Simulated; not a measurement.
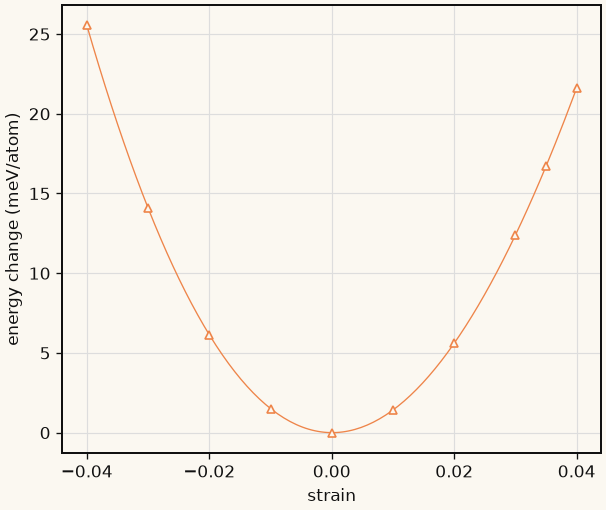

The figure shows the energy change against strain for SiO₂, space group R32 (No. 155).

The given structure:
```xyz
9
Lattice="3.9973 2.3078 2.6208 -3.9973 2.3078 2.6208 0.0000 -4.6156 2.6208" Properties=species:S:1:pos:R:3 pbc="T T T"
Si    1.7174    0.0000    3.9311
Si   -0.8587    1.4873    3.9311
Si   -0.8587   -1.4873    3.9311
O    -1.5272    0.0000    3.9311
O     0.7636   -1.3226    3.9311
O     0.7636    1.3226    3.9311
O    -1.3335   -2.3059    2.6208
O     2.6637   -0.0019    2.6208
O    -1.3302    2.3078    2.6208
```

Method: homogeneous strain of a crystal along one Voigt pattern with engineering shear, fractional coordinates fixed, by plane-wave density functional theory with PAW datasets, free energies less that of the undisturbed cell, pressure positive in compression; scalar-relativistic. Level: PBEsol, no spin polarisation.

| setting | value |
| --- | --- |
| wave cutoff | 420 eV |
| k mesh | 6×6×6 |
| occupations | Gaussian |
| smearing width | 0.05 eV |
| k shift | (0, 0, 0) (mesh steps) |
| start | relaxed |
| strain pattern | (0, 1, 0, 0, 0, 0) (xx yy zz yz xz xy with engineering shear) |

From this curve and the settings, what does the calculation give for the tensile stress summed over the strain pattern, pressure and gap on the k mesh at the same points?

The tensile stress summed over the strain pattern rises from −13.2 GPa at strain −0.040 to 10.3 GPa at 0.040, and changes sign near 0.000. The pressure falls from 6.6 GPa at strain −0.040 to −5.1 GPa at 0.040, and changes sign near 0.000. The gap on the k mesh stays open and runs from 5.817 eV at strain −0.040 to 5.413 eV at 0.040.

| strain | tensile stress summed over the strain pattern (GPa) | pressure (GPa) | gap on the k mesh (eV) |
| --- | --- | --- | --- |
| −0.040 | −13.2 | 6.6 | 5.817 |
| −0.030 | −9.6 | 4.8 | 5.785 |
| −0.020 | −6.2 | 3.1 | 5.749 |
| −0.010 | −3.0 | 1.5 | 5.703 |
| 0.000 | 0.0 | 0.0 | 5.653 |
| 0.010 | 2.8 | −1.4 | 5.599 |
| 0.020 | 5.5 | −2.7 | 5.542 |
| 0.030 | 8.0 | −3.9 | 5.480 |
| 0.035 | 9.2 | −4.5 | 5.447 |
| 0.040 | 10.3 | −5.1 | 5.413 |

Run times: 10 of the runs behind this (PBEsol single point; inputs of 9 atoms) took 4.5 to 14 s of wall time each (median 10 s), on 2 threads of Intel Xeon at 2.6 GHz (Ice Lake). Launch command: `dft run input.yaml --threads 2 --pin off --max-ram 5120MiB --backend cpu --events-out ev --progress --plain --runs-dir out`. The hosts were shared, and the program was a development build.
